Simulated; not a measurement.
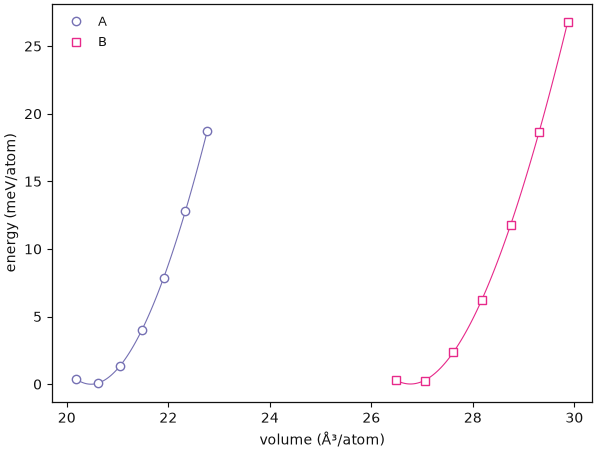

The figure compares two calculations of the energy against volume, each curve from its own zero. The first is for NaCl, space group Pm-3m (No. 221).

The cell holds 2 atoms.

Method: all-electron LAPW DFT, no spin polarisation; energies at scaled volumes of the given cell, shape and fractions fixed, counted from the fit's minimum, third-order Birch-Murnaghan fit. Level: PBEsol.

```json
{"setting": "k mesh", "value": "8×8×8"}
{"setting": "occupations", "value": "Fermi–Dirac"}
{"setting": "smearing width", "value": "0.05 eV"}
{"setting": "potentials", "value": "all electron LAPW, scalar relativistic"}
{"setting": "program settings", "value": "basis error eV/atom 0.0005"}
```

In the second, Na is replaced by Tl on all its sites, which gives TlCl in the same structure. The second calculation uses k mesh 7×7×7.

### Which of A and B is the second calculation, and what did the change do?

B. The equilibrium volume rises from 20.48 to 26.77 Å³/atom (+31 %) and the bulk modulus rises from 28.7 to 30.0 GPa (+4.5 %).

For TlCl, limits of the calculation: spin-orbit coupling left out, heavy elements.

V0 and the bulk modulus come from third-order Birch–Murnaghan fits.

Time and hardware: of two timed runs behind this (PBEsol equation of state; inputs of 2 atoms), the shorter needed 27 s of wall time and the longer 44 s, on one thread of Arm Neoverse V2 or Intel Xeon Platinum 8375C (Ice Lake). The hosts were shared with other jobs. The program was a development build.
